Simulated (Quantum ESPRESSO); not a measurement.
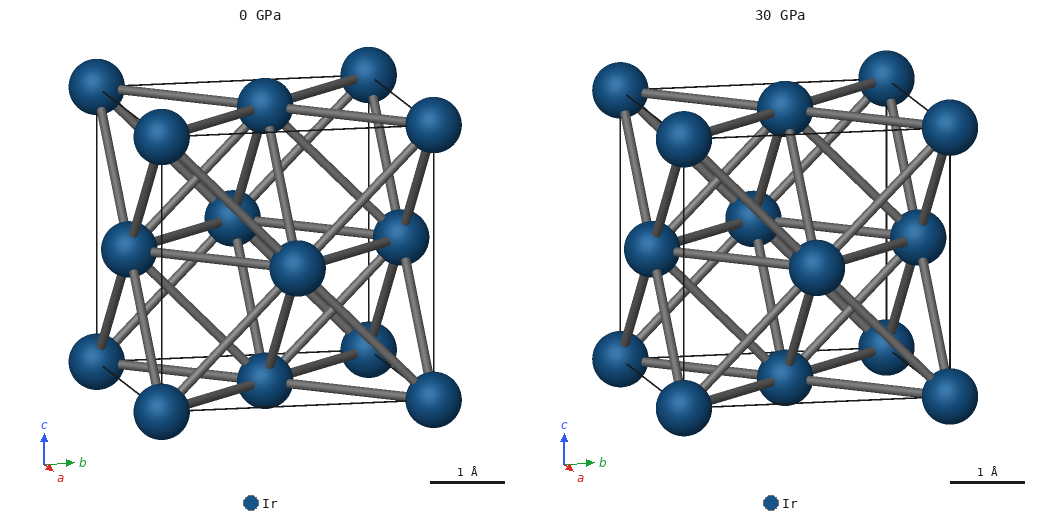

Ir, face-centred cubic (Cu type), space group Fm-3m (No. 225), relaxed (cell and atoms) under a series of hydrostatic pressures; the conventional cell is drawn at the lowest and the highest, to one scale (sticks follow a distance rule). The start was a measured structure from the Crystallography Open Database.

Alike in all runs: Quantum ESPRESSO 7.5; functional PBEsol; potentials GBRV 1.5 PBEsol; cutoff 707 eV; k mesh 12 × 12 × 12 on the run's cell of 1 atom; occupations fermi-dirac, width 0.05 eV; no spin polarisation; no spin-orbit coupling.

| pressure (GPa) | volume (Å³/atom) | a (Å) |
| --- | --- | --- |
| 0.0 | 14.012 | 3.827 |
| 2.1 | 13.940 | 3.820 |
| 5.1 | 13.838 | 3.811 |
| 10.1 | 13.675 | 3.796 |
| 20.2 | ? | ? |
| 30.2 | 13.122 | 3.744 |

> What equation of state do the given rows imply, and what volume does it predict for the missing row?

The fit gives V0 = 14.01 Å³/atom, B0 = 391 GPa and B0′ = 5.0, which puts the volume at 20.2 GPa at 13.38 Å³/atom. The run gave volume 13.383 Å³/atom; a 3.769 Å.

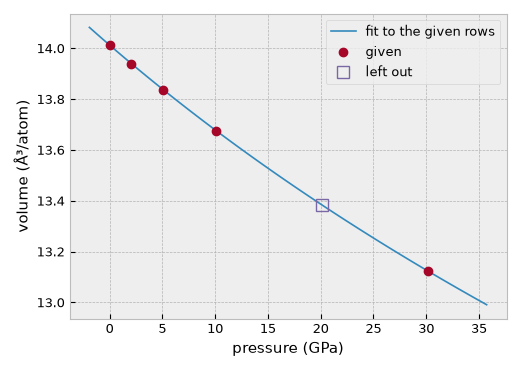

Volume against pressure, with the fit. The structure was kept in its own symmetry, so a change to another phase within this range wouldn't be seen.

Caveat: spin-orbit coupling is left out, which matters for Ir, if less for volumes and forces than for levels.

Timing: 6 timed runs behind this (PBEsol cell relaxation) took 20 to 25 s of wall time each (median 21 s), on 2 MPI ranks of Arm Neoverse V1. Launch command: `OMP_NUM_THREADS=1 mpirun -n 2 pw.x -nk 2 -in pw.in > pw.out`. The hosts were shared with other jobs.
